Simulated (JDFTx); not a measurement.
Run report: Te, geometry relaxation (part 3 of 3)

Continued. System: Te (P3₁21, 3 atoms in the cell). Method: Kohn-Sham DFT of a periodic cell, PBEsol, PseudoDojo-SR-PBEsol-0.4.1-standard, no spin polarisation (JDFTx 1.7.0 (patched build)); cutoff 1088.45 eV, 5×5×3 k-mesh, fermi-dirac of 0.05 eV. The structure derives from an entry of the Crystallography Open Database.

Geometry of the input (Å; fractional positions):
```
4.4540  0.0000  0.0000
-2.2270  3.8573  0.0000
0.0000  0.0000  5.9240
Te 0.7310  0.7310  0.0000
Te -0.0000  0.2690  0.6667
Te 0.2690  0.0000  0.3333
```

## Output, continued
```
#--- Lowdin population analysis ---
# oxidation-state Te +0.047 +0.047 +0.047

-------- Electronic minimization -----------
Will mix electronic density at each iteration.
	FillingsUpdate:  mu: +0.360066800  nElectrons: 48.000000
	FillingsUpdate:  mu: +0.360367010  nElectrons: 48.000000
SCF: Cycle:  0   F: -280.044032031816243   dF: -4.589e-06   |Residual|: 3.507e-04   |deigs|: 3.305e-06
	FillingsUpdate:  mu: +0.360370637  nElectrons: 48.000000
SCF: Cycle:  1   F: -280.044032522717316   dF: -4.909e-07   |Residual|: 1.590e-04   |deigs|: 5.631e-06
	FillingsUpdate:  mu: +0.360371970  nElectrons: 48.000000
[... 3 further cycles ...]
SCF: Cycle:  5   F: -280.044032596257694   dF: -3.523e-10   |Residual|: 1.062e-06   |deigs|: 8.765e-07
	FillingsUpdate:  mu: +0.360373480  nElectrons: 48.000000
SCF: Cycle:  6   F: -280.044032596338980   dF: -8.129e-11   |Residual|: 5.711e-07   |deigs|: 3.194e-07
SCF: Converged (|Delta E|<1.000000e-09 for 2 iters).

Setting wave functions to eigenvectors of Hamiltonian
# Lattice vectors:
R =
[      8.19013     -4.09506            0  ]
[ -1.51246e-12      7.09286            0  ]
[            0            0      11.2186  ]
unit cell volume = 651.707

# Strain tensor in Cartesian coordinates:
[   -0.0269358 -1.79775e-13            0  ]
[ -1.79694e-13   -0.0269358            0  ]
[            0            0   0.00213561  ]

# Stress tensor in Cartesian coordinates [Eh/a0^3]:
[  1.52502e-06            0            0  ]
[            0  1.52502e-06            0  ]
[            0            0  1.83203e-06  ]

# Ionic positions in lattice coordinates:
ion Te   0.714768964100604   0.714768964100599   0.000000000000000 1
ion Te  -0.000000000000122   0.285231035899528   0.666666666666667 1
ion Te   0.285231035899517  -0.000000000000127   0.333333333333333 1

# Forces in Cartesian coordinates:
force Te   0.000008141107376   0.000014100811605  -0.000000000000000 1
force Te   0.000008141107376  -0.000014100811605  -0.000000000000000 1
force Te  -0.000016282214752   0.000000000000000  -0.000000000000000 1

# Energy components:
   Eewald =     -180.5139010687950645
       EH =       77.6558248975704259
     Eloc =     -219.8801487697054711
      Enl =      -88.9158760004642943
      Exc =      -73.1284344164131426
 Exc_core =       33.9931243193729316
       KE =      170.7453838406754869
-------------------------------------
     Etot =     -280.0440271977590783
       TS =        0.0000053985798755
-------------------------------------
        F =     -280.0440325963389796

LatticeMinimize: Iter:   8  F: -280.044032596338980  |grad|_K:  2.109e-04  alpha:  1.000e+00  linmin: -9.381e-02

#--- Lowdin population analysis ---
# oxidation-state Te +0.048 +0.048 +0.048

-------- Electronic minimization -----------
Will mix electronic density at each iteration.
	FillingsUpdate:  mu: +0.360373480  nElectrons: 48.000000
	FillingsUpdate:  mu: +0.360731977  nElectrons: 48.000000
SCF: Cycle:  0   F: -280.044032968597378   dF: -1.511e-07   |Residual|: 3.252e-05   |deigs|: 2.650e-07
	FillingsUpdate:  mu: +0.360730814  nElectrons: 48.000000
SCF: Cycle:  1   F: -280.044032987066998   dF: -1.847e-08   |Residual|: 2.184e-05   |deigs|: 5.083e-06
	FillingsUpdate:  mu: +0.360729057  nElectrons: 48.000000
SCF: Cycle:  2   F: -280.044032988987169   dF: -1.920e-09   |Residual|: 6.357e-06   |deigs|: 7.461e-06
	FillingsUpdate:  mu: +0.360729139  nElectrons: 48.000000
SCF: Cycle:  3   F: -280.044032989303787   dF: -3.166e-10   |Residual|: 3.444e-06   |deigs|: 7.035e-07
	FillingsUpdate:  mu: +0.360728927  nElectrons: 48.000000
SCF: Cycle:  4   F: -280.044032989389905   dF: -8.612e-11   |Residual|: 9.032e-07   |deigs|: 5.513e-07
SCF: Converged (|Delta E|<1.000000e-09 for 2 iters).

Setting wave functions to eigenvectors of Hamiltonian
# Lattice vectors:
R =
[      8.18874     -4.09437            0  ]
[  -1.5212e-12      7.09166            0  ]
[            0            0      11.2159  ]
unit cell volume = 651.324

# Strain tensor in Cartesian coordinates:
[   -0.0271004 -1.80781e-13            0  ]
[ -1.80732e-13   -0.0271004            0  ]
[            0            0   0.00188644  ]

# Stress tensor in Cartesian coordinates [Eh/a0^3]:
[  5.23317e-07            0            0  ]
[            0  5.23317e-07            0  ]
[            0            0  3.18391e-07  ]

# Ionic positions in lattice coordinates:
ion Te   0.714789509825732   0.714789509825726   0.000000000000000 1
ion Te  -0.000000000000121   0.285210490174401   0.666666666666667 1
ion Te   0.285210490174390  -0.000000000000127   0.333333333333333 1

# Forces in Cartesian coordinates:
force Te  -0.000017587436751  -0.000030462334028   0.000000000000000 1
force Te  -0.000017587436751   0.000030462334028  -0.000000000000000 1
force Te   0.000035174873502  -0.000000000000000   0.000000000000000 1

# Energy components:
   Eewald =     -180.5479819142237261
       EH =       77.6362999854377591
     Eloc =     -219.8272503773801532
      Enl =      -88.9156285489493285
      Exc =      -73.1290148640792523
 Exc_core =       33.9931242967887002
       KE =      170.7464238224805513
-------------------------------------
     Etot =     -280.0440275999254141
       TS =        0.0000053894645005
-------------------------------------
        F =     -280.0440329893899047

LatticeMinimize: Iter:   9  F: -280.044032989389905  |grad|_K:  8.514e-05  alpha:  1.000e+00  linmin: -6.251e-01

#--- Lowdin population analysis ---
# oxidation-state Te +0.048 +0.048 +0.048

-------- Electronic minimization -----------
Will mix electronic density at each iteration.
	FillingsUpdate:  mu: +0.360728927  nElectrons: 48.000000
	FillingsUpdate:  mu: +0.360988334  nElectrons: 48.000000
SCF: Cycle:  0   F: -280.044033068713532   dF: -1.693e-07   |Residual|: 5.828e-05   |deigs|: 2.187e-07
	FillingsUpdate:  mu: +0.360986395  nElectrons: 48.000000
SCF: Cycle:  1   F: -280.044033085434876   dF: -1.672e-08   |Residual|: 2.741e-05   |deigs|: 4.814e-06
	FillingsUpdate:  mu: +0.360984866  nElectrons: 48.000000
SCF: Cycle:  2   F: -280.044033088050583   dF: -2.616e-09   |Residual|: 1.073e-05   |deigs|: 4.175e-06
	FillingsUpdate:  mu: +0.360984366  nElectrons: 48.000000
SCF: Cycle:  3   F: -280.044033088373340   dF: -3.228e-10   |Residual|: 2.438e-06   |deigs|: 1.057e-06
	FillingsUpdate:  mu: +0.360984236  nElectrons: 48.000000
SCF: Cycle:  4   F: -280.044033088445076   dF: -7.174e-11   |Residual|: 1.249e-06   |deigs|: 2.939e-07
SCF: Converged (|Delta E|<1.000000e-09 for 2 iters).

Setting wave functions to eigenvectors of Hamiltonian
# Lattice vectors:
R =
[      8.18721     -4.09361            0  ]
[ -1.53084e-12      7.09033            0  ]
[            0            0      11.2153  ]
unit cell volume = 651.046

# Strain tensor in Cartesian coordinates:
[   -0.0272822 -1.81947e-13            0  ]
[ -1.81878e-13   -0.0272822            0  ]
[            0            0   0.00183319  ]

# Stress tensor in Cartesian coordinates [Eh/a0^3]:
[ -5.74247e-08            0            0  ]
[            0 -5.74247e-08            0  ]
[            0            0 -3.74353e-07  ]

# Ionic positions in lattice coordinates:
ion Te   0.714742406077188   0.714742406077182   0.000000000000000 1
ion Te  -0.000000000000122   0.285257593922945   0.666666666666667 1
ion Te   0.285257593922934  -0.000000000000127   0.333333333333333 1

# Forces in Cartesian coordinates:
force Te  -0.000021488911119  -0.000037219885858   0.000000000000000 1
force Te  -0.000021488911119   0.000037219885858   0.000000000000000 1
force Te   0.000042977822238  -0.000000000000000   0.000000000000000 1

# Energy components:
   Eewald =     -180.5762828783097689
       EH =       77.6186559842034853
     Eloc =     -219.7816649389062889
      Enl =      -88.9155525278991092
      Exc =      -73.1293440473573497
 Exc_core =       33.9931242840104559
       KE =      170.7470364480636249
-------------------------------------
     Etot =     -280.0440276761949008
       TS =        0.0000054122501618
-------------------------------------
        F =     -280.0440330884450759

LatticeMinimize: Iter:  10  F: -280.044033088445076  |grad|_K:  7.963e-05  alpha:  1.000e+00  linmin: -1.217e-01
LatticeMinimize: Converged (|Delta F|<1.000000e-06 for 2 iters).

#--- Lowdin population analysis ---
# oxidation-state Te +0.048 +0.048 +0.048

Dumping 'run.eigStats' ...
	eMin: -1.015978 at state 1 ( [ +0.000000 +0.000000 +0.333333 ] spin 0 )
	HOMO: +0.347245 at state 11 ( [ +0.200000 +0.400000 +0.333333 ] spin 0 )
	mu  : +0.360984
	LUMO: +0.371912 at state 1 ( [ +0.000000 +0.000000 +0.333333 ] spin 0 )
	eMax: +0.694857 at state 10 ( [ +0.200000 +0.400000 +0.000000 ] spin 0 )
	HOMO-LUMO gap: +0.024667
	Optical gap  : +0.034161 at state 11 ( [ +0.200000 +0.400000 +0.333333 ] spin 0 )
Done!
```

## Trajectory as extended XYZ (Å, eV, eV/Å), 11 frames, from step=0 to step=10
```
3
Lattice="4.4540 0.0000 0.0000 -2.2270 3.8573 0.0000 0.0000 0.0000 5.9240" Properties=species:S:1:pos:R:3:forces:R:3 step=0 energy=-7620.35206
Te    1.6279    2.8197    0.0000   -0.0831  -0.1439   0.0000
Te   -0.5991    1.0376    3.9493   -0.0831   0.1439   0.0000
Te    1.1981    0.0000    1.9747    0.1662   0.0000   0.0000
3
Lattice="4.4460 -0.0000 0.0000 -2.2230 3.8504 0.0000 0.0000 0.0000 5.9159" Properties=species:S:1:pos:R:3:forces:R:3 step=1 energy=-7620.35978
Te    1.6190    2.8043    0.0000   -0.0596  -0.1033   0.0000
Te   -0.6040    1.0461    3.9440   -0.0596   0.1033   0.0000
Te    1.2079    0.0000    1.9720    0.1193   0.0000   0.0000
3
Lattice="4.3890 -0.0000 0.0000 -2.1945 3.8010 0.0000 0.0000 0.0000 5.8591" Properties=species:S:1:pos:R:3:forces:R:3 step=2 energy=-7620.37970
Te    1.5811    2.7386    0.0000   -0.0453  -0.0784   0.0000
Te   -0.6134    1.0624    3.9060   -0.0453   0.0784   0.0000
Te    1.2268    0.0000    1.9530    0.0906   0.0000   0.0000
3
Lattice="4.3608 -0.0000 0.0000 -2.1804 3.7765 0.0000 0.0000 0.0000 5.8949" Properties=species:S:1:pos:R:3:forces:R:3 step=3 energy=-7620.38436
Te    1.5543    2.6921    0.0000    0.0251   0.0435   0.0000
Te   -0.6261    1.0845    3.9300    0.0251  -0.0435   0.0000
Te    1.2523    0.0000    1.9650   -0.0502   0.0000   0.0000
3
Lattice="4.3634 -0.0000 0.0000 -2.1817 3.7788 0.0000 0.0000 0.0000 5.8873" Properties=species:S:1:pos:R:3:forces:R:3 step=4 energy=-7620.38493
Te    1.5611    2.7039    0.0000   -0.0021  -0.0036   0.0000
Te   -0.6206    1.0749    3.9249   -0.0021   0.0036   0.0000
Te    1.2412    0.0000    1.9624    0.0042   0.0000   0.0000
3
Lattice="4.3588 -0.0000 0.0000 -2.1794 3.7748 0.0000 0.0000 0.0000 5.8929" Properties=species:S:1:pos:R:3:forces:R:3 step=5 energy=-7620.38529
Te    1.5590    2.7002    0.0000   -0.0016  -0.0027   0.0000
Te   -0.6204    1.0746    3.9286   -0.0016   0.0027   0.0000
Te    1.2408    0.0000    1.9643    0.0031   0.0000   0.0000
3
Lattice="4.3353 -0.0000 0.0000 -2.1677 3.7545 0.0000 0.0000 0.0000 5.9263" Properties=species:S:1:pos:R:3:forces:R:3 step=6 energy=-7620.38626
Te    1.5502    2.6850    0.0000   -0.0064  -0.0110   0.0000
Te   -0.6174    1.0694    3.9509   -0.0064   0.0110   0.0000
Te    1.2349    0.0000    1.9754    0.0127   0.0000   0.0000
3
Lattice="4.3333 -0.0000 0.0000 -2.1666 3.7527 0.0000 0.0000 0.0000 5.9417" Properties=species:S:1:pos:R:3:forces:R:3 step=7 energy=-7620.38628
Te    1.5480    2.6812    0.0000    0.0045   0.0078   0.0000
Te   -0.6187    1.0715    3.9611    0.0045  -0.0078   0.0000
Te    1.2373    0.0000    1.9806   -0.0090   0.0000   0.0000
3
Lattice="4.3340 -0.0000 0.0000 -2.1670 3.7534 0.0000 0.0000 0.0000 5.9366" Properties=species:S:1:pos:R:3:forces:R:3 step=8 energy=-7620.38634
Te    1.5489    2.6828    0.0000    0.0004   0.0007   0.0000
Te   -0.6181    1.0706    3.9578    0.0004  -0.0007   0.0000
Te    1.2362    0.0000    1.9789   -0.0008   0.0000   0.0000
3
Lattice="4.3333 -0.0000 0.0000 -2.1666 3.7527 0.0000 0.0000 0.0000 5.9352" Properties=species:S:1:pos:R:3:forces:R:3 step=9 energy=-7620.38635
Te    1.5487    2.6824    0.0000   -0.0009  -0.0016   0.0000
Te   -0.6180    1.0703    3.9568   -0.0009   0.0016   0.0000
Te    1.2359    0.0000    1.9784    0.0018   0.0000   0.0000
3
Lattice="4.3325 -0.0000 0.0000 -2.1662 3.7520 0.0000 0.0000 0.0000 5.9349" Properties=species:S:1:pos:R:3:forces:R:3 step=10 energy=-7620.38635
Te    1.5483    2.6817    0.0000   -0.0011  -0.0019   0.0000
Te   -0.6179    1.0703    3.9566   -0.0011   0.0019   0.0000
Te    1.2359    0.0000    1.9783    0.0022   0.0000   0.0000
```

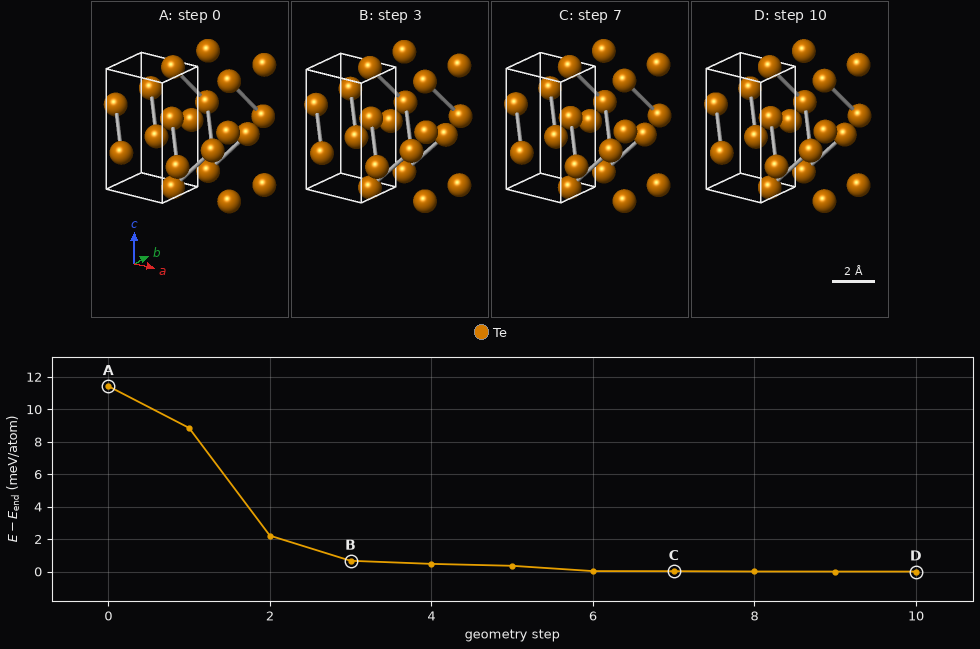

Fig. 1: Frames of the relaxation (ball-and-stick view of the cell of the calculation, repeated 2 × 2 × 1, seen slightly off an axis) above the curves, on which the letters mark them (steps are counted from 0).

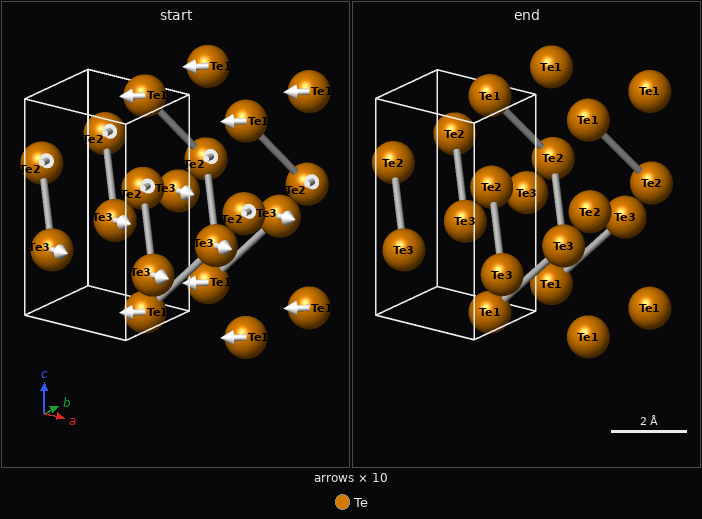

Fig. 2: Before (left) and after (right) the relaxation, at one scale (ball-and-stick view of the cell of the calculation, repeated 2 × 2 × 1, seen slightly off an axis). The white arrows give the displacements (without the part carried along by the change of the cell), magnified 10 times. Over 10 geometry steps the energy falls by 11.4 meV per atom. Largest force component: 0.17 eV/Å at the start, 0.0022 eV/Å at the end. The largest moves relative to the cell, 0.070 Å, are those of Te1, Te2 and Te3. Cell: a = b 4.454 → 4.332 Å (−2.7 %), c 5.924 → 5.935 Å (+0.2 %). Volume −5.2 %. Distances before and after: Te1–Te2 2.865 → 2.915 Å. The space group stays P3_121 (No. 152). (Atoms are counted from 1 in the order of the input.)

## Key numbers

| quantity | value |
| --- | --- |
| outcome | converged |
| space group (tolerance 0.01 Å) | P3₁21 (152) |
| electrons treated | 48 |
| free energy | −7620.3864 eV |
| Fermi energy | 9.823 eV |
| gap on the k-point mesh | 0.67 eV |
| pressure | 0.00 GPa |
| final volume | 96.48 Å³ |
| largest force (length of the vector) at the end | 0.002 eV/Å |
| final cell | a = 4.332 Å, b = 4.332 Å, c = 5.935 Å, α = 90.00°, β = 90.00°, γ = 120.00° |
| hardware | 2 threads of Arm Neoverse V2, 24 GiB of memory available, shared host |

## Remarks

Points of doubt noted for this run: coarse mesh.
